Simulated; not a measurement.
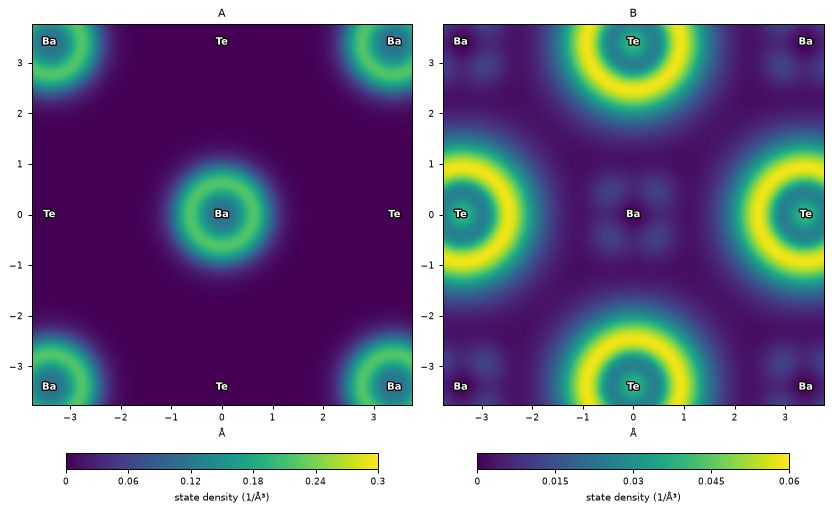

BaTe: densities of the states in two energy windows, on the (010) plane of the conventional cell.

Space group Fm-3m. Spin-orbit coupling, left out here, splits and shifts the levels of such heavy elements, by tenths of an eV up to several eV.

The calculation used an electronic-structure code, DFT PBEsol, scalar-relativistic, plane waves, PAW.

The plotted fields are those of the smooth pseudo-waves, so they aren't physical inside the PAW spheres.

```cif
data_structure
_symmetry_space_group_name_H-M 'P 1'
_symmetry_Int_Tables_number 1
_cell_length_a 6.8200
_cell_length_b 6.8200
_cell_length_c 6.8200
_cell_angle_alpha 90.000
_cell_angle_beta 90.000
_cell_angle_gamma 90.000
_cell_volume 317.21
loop_
_atom_site_label
_atom_site_type_symbol
_atom_site_fract_x
_atom_site_fract_y
_atom_site_fract_z
_atom_site_occupancy
Ba1 Ba 0.00000 0.00000 0.00000 1
Ba2 Ba 0.50000 0.50000 0.00000 1
Ba3 Ba 0.50000 0.00000 0.50000 1
Ba4 Ba 0.00000 0.50000 0.50000 1
Te1 Te 0.50000 0.00000 0.00000 1
Te2 Te 0.00000 0.50000 0.00000 1
Te3 Te 0.00000 0.00000 0.50000 1
Te4 Te 0.50000 0.50000 0.50000 1
```

Match the panels to the energy ranges (zero at the valence-band maximum): −26.70 to −26.61 eV and −0.6 to 0.0 eV.

Answer. Panel A: −26.70 to −26.61 eV, a separate group of bands (semicore or deep states), mainly Ba 5s (over 95 %).
Panel B: −0.6 to 0.0 eV, the top of the valence band, mainly Te 5p (over 95 %).
The characters are Löwdin shares on a minimal set of atomic orbitals.

Of two timed runs behind this (inputs of 2 atoms), the shorter took 6.5 s of wall time and the longer 17 s, on one thread of Arm Neoverse N1. Launch command: `dft run input.yaml --threads 1 --pin off --max-ram 2560MiB --backend cpu --events-out ev --progress --plain --runs-dir out`. The hosts were shared, so the times are rough. The program was a development build.
